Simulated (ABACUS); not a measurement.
**Electronic-structure run, with input and output: ZnS (part 2 of 2)**

Continued. System: ZnS (P6₃mc, 4 atoms in the cell). Method: Kohn-Sham DFT of a periodic cell, r2SCAN, SG15 ONCV 1.2 PBE, no spin polarisation (ABACUS 3.10.1); cutoff 1319.75 eV, fermi-dirac of 0.05 eV. The structure derives from an entry of the Crystallography Open Database. It belongs to a series of runs on one base structure; here: bands on the converged density.

Geometry of the input (Å; fractional positions):
```
3.8110  0.0000  0.0000
-1.9055  3.3004  0.0000
0.0000  0.0000  6.2340
Zn 0.6667  0.3333  0.5000
Zn 0.3333  0.6667  0.0000
S  0.6667  0.3333  0.8850
S  0.3333  0.6667  0.3850
```

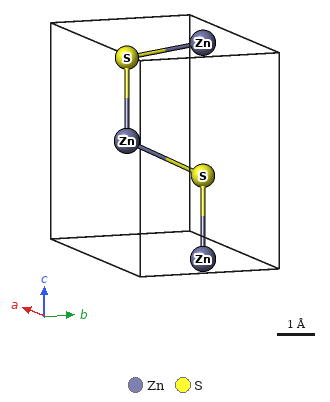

Figure 1. The structure as given in the input (ball-and-stick view of the cell of the calculation, seen at an oblique angle).

### What the program printed, continued
```
----------------------------------------------------------
 E_KohnSham     -841.9607610763      -11455.4638430538
 E_KS(sigma->0) -841.9607610763      -11455.4638430538
 E_Harris       -841.9607610763      -11455.4638430538
 E_band         -97.1929786724       -1322.3783155374
 E_one_elec     -675.9260652565      -9196.4459142078
 E_Hartree      346.0182315732       4707.8195612791
 E_xc           -82.4378625359       -1121.6246614285
 E_Ewald        -429.6150648571      -5845.2128286965
 E_entropy(-TS) -0.0000000000        -0.0000000000
 E_descf        0.0000000000         0.0000000000
 E_exx          0.0000000000         0.0000000000
 E_Fermi        0.6494140469         8.8357313985
----------------------------------------------------------

 charge density convergence is achieved
 final etot is -11455.463843 eV
 EFERMI = 8.8357313985 eV

 STATE ENERGY(eV) AND OCCUPATIONS    NSPIN == 1
 1/24 kpoint (Cartesian) = 0.0000 0.0000 0.0000 (8593 pws)
       1       -121.376      0.0215054
       2       -121.374      0.0215054
       3       -74.3979      0.0215054
       4       -74.3979      0.0215054
       5       -74.3978      0.0215054
       6       -74.3978      0.0215054
       7       -74.3941      0.0215054
       8       -74.3938      0.0215054
       9       -6.46074      0.0215054
      10       -5.53793      0.0215054
      11       0.600210      0.0215054
      12       0.600210      0.0215054
      13       0.667094      0.0215054
      14       0.667094      0.0215054
      15       0.679874      0.0215054
      16        1.09066      0.0215054
      17        1.09066      0.0215054
      18        1.16862      0.0215054
      19        1.16862      0.0215054
      20        1.35086      0.0215054
      21        2.07321      0.0215054
      22        6.44089      0.0215054
      23        6.44089      0.0215054
      24        7.29676      0.0215054
      25        7.29676      0.0215054
      26        7.31100      0.0215054
      27        10.0722    3.91605e-13
      28        10.8415    8.13823e-20
      29        14.2267    3.21774e-49
      30        14.2267    3.21774e-49
      31        14.5625    3.89130e-52
      32        15.5911    4.53440e-61
      33        15.5911    4.53439e-61
      34        17.2114    3.82528e-75
      35        18.0312    2.89572e-82
      36        18.0312    2.89565e-82
      37        19.1626        0.00000
      38        20.2954        0.00000

 2/24 kpoint (Cartesian) = 0.013120 0.0075748 0.0000 (8555 pws)
       1       -121.376      0.0215054
       2       -121.374      0.0215054
       3       -74.3979      0.0215054
       4       -74.3979      0.0215054
       5       -74.3978      0.0215054
       6       -74.3978      0.0215054
       7       -74.3941      0.0215054
       8       -74.3938      0.0215054
       9       -6.44322      0.0215054
      10       -5.52772      0.0215054
      11       0.599451      0.0215054
      12       0.604595      0.0215054
      13       0.669118      0.0215054
      14       0.672547      0.0215054
      15       0.683926      0.0215054
      16        1.08848      0.0215054
      17        1.09020      0.0215054
      18        1.15735      0.0215054
      19        1.16933      0.0215054
      20        1.36046      0.0215054
      21        2.09833      0.0215054
      22        6.28936      0.0215054
      23        6.39677      0.0215054
      24        7.12436      0.0215054
      25        7.27254      0.0215054
      26        7.29085      0.0215054
      27        10.2328    1.57529e-14
      28        10.9866    4.47438e-21
      29        14.1173    2.86678e-48
      30        14.2888    9.28566e-50
      31        14.6233    1.15378e-52
      32        15.5332    1.44177e-60
      33        15.6745    8.53813e-62
      34        17.0860    4.69375e-74
      35        17.7816    4.26121e-80
      36        17.9554    1.31848e-81
      37        19.4565        0.00000
      38        20.4219        0.00000

 3/24 kpoint (Cartesian) = 0.026240 0.015150 0.0000 (8555 pws)
       1       -121.376      0.0215054
       2       -121.374      0.0215054
       3       -74.3979      0.0215054
       4       -74.3979      0.0215054
       5       -74.3978      0.0215054
       6       -74.3978      0.0215054
       7       -74.3941      0.0215054
       8       -74.3938      0.0215054
       9       -6.39152      0.0215054
      10       -5.49818      0.0215054
      11       0.598042      0.0215054
      12       0.617187      0.0215054
      13       0.674423      0.0215054
      14       0.688525      0.0215054
      15       0.696687      0.0215054
      16        1.08197      0.0215054
      17        1.08924      0.0215054
      18        1.13249      0.0215054
      19        1.17131      0.0215054
      20        1.38121      0.0215054
      21        2.17205      0.0215054
      22        5.89460      0.0215054
      23        6.27348      0.0215054
      24        6.70349      0.0215054
      25        7.20136      0.0215054
      26        7.22804      0.0215054
      27        10.6136    7.75940e-18
      28        11.3435    3.54829e-24
      29        13.8841    3.04357e-46
      30        14.4624    2.88193e-51
      31        14.7513    8.92737e-54
      32        15.4162    1.49726e-59
      33        15.9175    6.62111e-64
      34        16.7140    7.99655e-71
      35        17.4169    6.27687e-77
      36        17.7927    3.41447e-80
      37        20.1363        0.00000
      38        20.6035        0.00000

 4/24 kpoint (Cartesian) = 0.039360 0.022724 0.0000 (8567 pws)
       1       -121.376      0.0215054
       2       -121.374      0.0215054
       3       -74.3979      0.0215054
       4       -74.3979      0.0215054
       5       -74.3979      0.0215054
       6       -74.3978      0.0215054
       7       -74.3941      0.0215054
       8       -74.3938      0.0215054
       9       -6.30827      0.0215054
      10       -5.45245      0.0215054
      11       0.598100      0.0215054
      12       0.636400      0.0215054
      13       0.682575      0.0215054
      14       0.713856      0.0215054
      15       0.718472      0.0215054
      16        1.07163      0.0215054
      17        1.08887      0.0215054
      18        1.10712      0.0215054
      19        1.17426      0.0215054
      20        1.40291      0.0215054
      21        2.28851      0.0215054
      22        5.36994      0.0215054
      23        6.09311      0.0215054
      24        6.17102      0.0215054
      25        7.08934      0.0215054
      26        7.12143      0.0215054
      27        11.0599    1.03155e-21
      28        11.7266    1.67080e-27
      29        13.6980    1.25740e-44
      30        14.7066    2.18239e-53
      31        14.7622    7.17253e-54
      32        15.4720    4.90256e-60
      33        16.2362    1.13016e-66
      34        16.2992    3.20566e-67
      35        17.1611    1.04471e-74
      36        17.6652    4.37578e-79
      37        20.6923        0.00000
      38        21.0434        0.00000

 5/24 kpoint (Cartesian) = 0.052480 0.030299 0.0000 (8563 pws)
       1       -121.376      0.0215054
       2       -121.374      0.0215054
       3       -74.3980      0.0215054
       4       -74.3979      0.0215054
       5       -74.3979      0.0215054
       6       -74.3978      0.0215054
       7       -74.3941      0.0215054
       8       -74.3938      0.0215054
       9       -6.19796      0.0215054
      10       -5.39576      0.0215054
      11       0.602097      0.0215054
      12       0.659727      0.0215054
      13       0.693943      0.0215054
      14       0.746576      0.0215054
      15       0.749160      0.0215054
      16        1.05958      0.0215054
      17        1.08746      0.0215054
      18        1.09053      0.0215054
      19        1.17788      0.0215054
      20        1.42289      0.0215054
      21        2.43524      0.0215054
      22        4.80856      0.0215054
      23        5.60484      0.0215054
      24        5.88143      0.0215054
      25        6.94843      0.0215054
      26        6.96911      0.0215054
      27        11.4721    2.71347e-25
      28        11.9181    3.62427e-29
      29        13.7136    9.19648e-45
      30        14.5662    3.61906e-52
      31        14.9485    1.72996e-55
      32        15.7736    1.17797e-62
      33        15.9582    2.93545e-64
      34        16.7884    1.80639e-71
      35        16.9791    3.98494e-73
      36        17.6938    2.47026e-79
      37        20.5871        0.00000
      38        21.4751        0.00000

 6/24 kpoint (Cartesian) = 0.065600 0.037874 0.0000 (8544 pws)
       1       -121.376      0.0215054
       2       -121.374      0.0215054
       3       -74.3980      0.0215054
       4       -74.3979      0.0215054
       5       -74.3979      0.0215054
       6       -74.3979      0.0215054
       7       -74.3941      0.0215054
       8       -74.3938      0.0215054
       9       -6.06720      0.0215054
      10       -5.33515      0.0215054
      11       0.611940      0.0215054
      12       0.684076      0.0215054
      13       0.709596      0.0215054
      14       0.783849      0.0215054
      15       0.788497      0.0215054
      16        1.04830      0.0215054
      17        1.07536      0.0215054
      18        1.09549      0.0215054
      19        1.18201      0.0215054
      20        1.44315      0.0215054
      21        2.58670      0.0215054
      22        4.28190      0.0215054
      23        5.04659      0.0215054
      24        5.66206      0.0215054
      25        6.77171      0.0215054
      26        6.79427      0.0215054
      27        11.7823    5.48515e-28
      28        11.8792    7.88965e-29
      29        13.7912    1.94763e-45
      30        14.4122    7.87019e-51
      31        15.1057    7.44587e-57
      32        15.7969    7.38649e-63
      33        16.4109    3.42899e-68
      34        16.8871    2.50839e-72
      35        17.3509    2.34978e-76
      36        17.9799    8.08244e-82
      37        20.3147        0.00000
      38        21.7333        0.00000

[... levels at 18 further k points ...]

 --------------------------------------------
 !FINAL_ETOT_IS -11455.46384305377 eV
 --------------------------------------------

 Output bands in file: OUT.ZnS/BANDS_1.dat
```

### Standard output
```
ABACUS v3.10.1

               Atomic-orbital Based Ab-initio Computation at UStc

 dft_functional readin is: MGGA_X_R2SCAN+MGGA_C_R2SCAN
 dft_functional in pseudopot file is: PBE
 Please make sure this is what you need
 dft_functional readin is: MGGA_X_R2SCAN+MGGA_C_R2SCAN
 dft_functional in pseudopot file is: PBE
 Please make sure this is what you need

%%%%%%%%%%%%%%%%%%%%%%%%%%%%%%%%%%%%%%%%%%%%%%%%%%%%%%%%%%%%%%%%%%%%%%%%%%%%%%%%%%%%%%%%%%%%%%%%%%%%%%%%%
 Warning: the number of valence electrons in pseudopotential > 12 for Zn: [Ar] 3d10 4s2
 Pseudopotentials with additional electrons can yield (more) accurate outcomes, but may be less efficient.
 If you're confident that your chosen pseudopotential is appropriate, you can safely ignore this warning.
%%%%%%%%%%%%%%%%%%%%%%%%%%%%%%%%%%%%%%%%%%%%%%%%%%%%%%%%%%%%%%%%%%%%%%%%%%%%%%%%%%%%%%%%%%%%%%%%%%%%%%%%%

 UNIFORM GRID DIM        : 45 * 45 * 75
 UNIFORM GRID DIM(BIG)   : 45 * 45 * 75
func,idMGGA_X_R2SCAN 497
func,idMGGA_C_R2SCAN 498
 ---------------------------------------------------------
 ---------------------------------------------------------
 SPIN    KPOINTS         PROCESSORS  THREADS
 1       93              4           4
 ---------------------------------------------------------
 Use plane wave basis
 ---------------------------------------------------------
 ELEMENT NATOM       XC
 Zn      2
 S       2
 ---------------------------------------------------------
 Initial plane wave basis and FFT box
 ---------------------------------------------------------
 -------------------------------------------
 NONSELF-CONSISTENT :
 -------------------------------------------
 START CHARGE      : file
 ITER       ETOT/eV          EDIFF/eV         DRHO         DKIN
 DA1     -1.14554638e+04   0.00000000e+00   0.0000e+00   0.0000e+00
```
